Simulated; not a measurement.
System: Ga₂Cu, space group P4/mmm (No. 123).

Structure:
```xyz
3
Lattice="2.8300 0.0000 0.0000 0.0000 2.8300 0.0000 0.0000 0.0000 5.8390" Properties=species:S:1:pos:R:3 pbc="T T T"
Ga    1.4150    1.4150    1.7225
Ga    1.4150    1.4150    4.1165
Cu    0.0000    0.0000    0.0000
```

Input of one of the runs behind the figure:
```
crystal:
  lattice:
    - [2.8394020624, 0.0, 0.0]
    - [0.0, 2.8394020624, 0.0]
    - [0.0, 0.0, 5.8583988136]
  atoms:
    - { symbol: Ga, position: [0.5, 0.5, 0.295] }
    - { symbol: Ga, position: [0.5, 0.5, 0.705] }
    - { symbol: Cu, position: [0.0, 0.0, 0.0] }
kpoints:
  mp_grid: { grid: [14, 14, 7] }
  band_path:
    path:
      - [0.0, 0.0, 0.0]
      - [0.0, 0.5, 0.0]
      - [0.5, 0.5, 0.0]
      - [0.0, 0.0, 0.0]
      - [0.0, 0.0, 0.5]
      - [0.0, 0.5, 0.5]
      - [0.5, 0.5, 0.5]
      - [0.0, 0.0, 0.5]
      - [0.0, 0.5, 0.0]
    npoints: 5
scf:
  occupations: { method: fermi_dirac, width: 0.08 }
hamiltonian:
  xc: pbesol
  pseudopotentials: { kind: all_electron, lapw: { basis_error: 0.001 } }
output:
  forces: true
  stress: true
  eigenvalues: true
```

Launched with:
```bash
dft run input.yaml --threads 1 --pin off --max-ram 4096MiB --backend cpu --events-out ev --progress --plain --runs-dir out
```

How it was computed, with an electronic-structure code: periodic Kohn-Sham DFT of a crystal at fixed atoms, scaled to the stated factor times the given cell; pressure positive in compression, energy less spherical unpolarised free atoms. Level: PBEsol.

```
           setting              value
            method  all-electron LAPW
        relativity             scalar
            k mesh            14×14×7
       occupations        Fermi–Dirac
    smearing width            0.08 eV
basis error target       1 (meV/atom)
           nucleus           Gaussian
```

V(given) is 15.59 Å³/atom.

Predict the energy less free atoms and pressure against V/V(given). The V/V(given) takes the values 0.94, 0.98, 1.01, 1.04.

The energy less free atoms is −3.7541 eV/atom at V/V(given) 0.94 and −3.7290 eV/atom at 1.04; the lowest computed point is at V/V(given) 0.98 (−3.7542 eV/atom), and no other minimum shows among the points. The pressure falls from 2.156 GPa at V/V(given) 0.94 to −6.407 GPa at 1.04, and changes sign near 0.96.

```csv
V/V(given),energy less free atoms (eV/atom),pressure (GPa)
0.94,-3.7541,2.156
0.98,-3.7542,-1.931
1.01,-3.7449,-4.385
1.04,-3.7290,-6.407
```

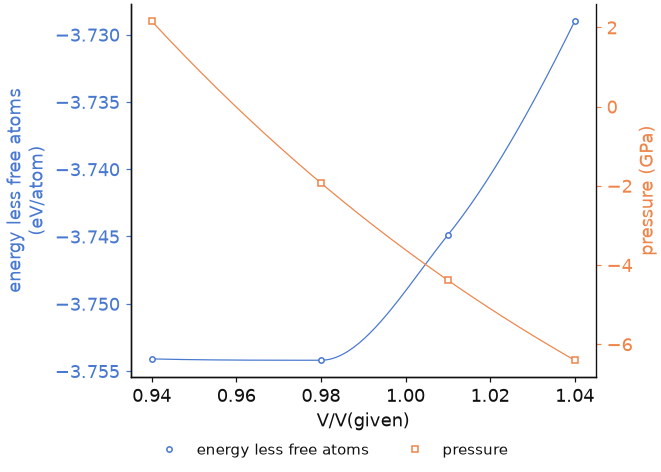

Keep in mind: the atomic fractions, and in a volume scan the shape, are frozen while scaling, which makes layered, chain and framework solids too stiff.

Timing: 4 timed runs behind this (inputs of 3 atoms) needed 1.7 to 1.9 min of wall time each, on one thread of Arm Neoverse V1. The hosts were shared, and the program was a development build.
